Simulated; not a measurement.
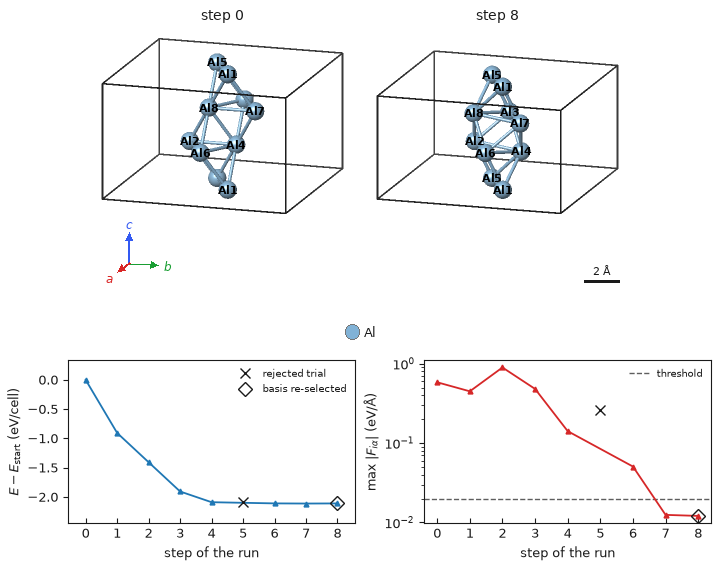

First and last geometry of a relaxation of a wire of composition Al, with the history of the run. A ball-and-stick model of the cell of the calculation, with the vacuum cut short, seen slightly off an axis.

Case: wire along [1 1 1], 8 atoms a period.

Level of theory: DFT PBE, scalar-relativistic, plane waves, PAW.

Input
```yaml
crystal:
  lattice:
    - [13.1, 0.0, 0.0]
    - [0.0, 13.6, 0.0]
    - [0.0, 0.0, 7.0000085784]
  atoms:
    - { symbol: Al, position: [0.5944609453, 0.5525320135, 0.0] }
    - { symbol: Al, position: [0.4685130182, 0.3424039594, 0.3333333333] }
    - { symbol: Al, position: [0.3425650912, 0.5525320135, 0.6666666667] }
    - { symbol: Al, position: [0.4685130182, 0.5525320135, 0.3333333333] }
    - { symbol: Al, position: [0.4055390547, 0.4474679865, 1.0] }
    - { symbol: Al, position: [0.6574349088, 0.4474679865, 0.3333333333] }
    - { symbol: Al, position: [0.5314869818, 0.6575960406, 0.6666666667] }
    - { symbol: Al, position: [0.5314869818, 0.4474679865, 0.6666666667] }
basis:
  ecutwfc: 420
kpoints:
  mp_grid: { grid: [1, 1, 8] }
hamiltonian:
  xc: pbe
scf:
  occupations: { method: gaussian, width: 0.05 }
output:
  forces: true
  stress: true
  eigenvalues: true
  populations: true
  write_density: true
  write_potential: true
  elf: true
  volumetric_format: npy
relax:
  adjacent_minimum: "off"
  f_tol: 0.02
  max_steps: 45
  cell: { fix: [a, b, alpha, beta, gamma], stress_tol: 0.03 }
```

Launched with:
```bash
dft run input.yaml --threads 4 --pin off --max-ram 11264MiB --backend cpu --events-out ev --progress --plain --runs-dir out
```

What do the curves and the structures tell?

It converged. The energy falls by 2.110 eV per cell of the calculation in 6 accepted moves (8 points after the start). Largest force component: 0.58 eV/Å at the start, 0.012 eV/Å at the end. The line search rejected the trial step at point 5 of the run, counted from 0. The SCF was repeated once at an unchanged geometry on a basis and grid sized afresh for the cell, which shifted the energy by 2.0 meV per cell of the calculation at most. The largest moves relative to the structure's centre, 0.64 Å, are those of Al2, Al3, Al4, Al6, Al7 and Al8. Along the periodic axis the drawn cell goes c 7.000 → 6.251 Å (−10.7 %). Some distances before and after: Al2–Al3 4.041 → 2.674 Å, Al4–Al8 2.858 → 3.783 Å, Al1–Al6 2.858 → 2.519 Å, Al2–Al8 2.858 → 2.551 Å. Among the angles between lasting bonds that change: Al1–Al4–Al3 180.0° → 140.2°, Al2–Al4–Al3 90.0° → 58.4°, Al4–Al2–Al8 60.0° → 87.8°.

Limits of the set-up: the k-point mesh may be coarse for a cell with partly filled bands.

Cost: the PBE cell relaxation behind this (8 atoms in its input) took 32 s of wall time on 4 threads of Arm Neoverse V2, with a peak memory of 1.3 GiB. The host was shared with other jobs. The program was a development build.
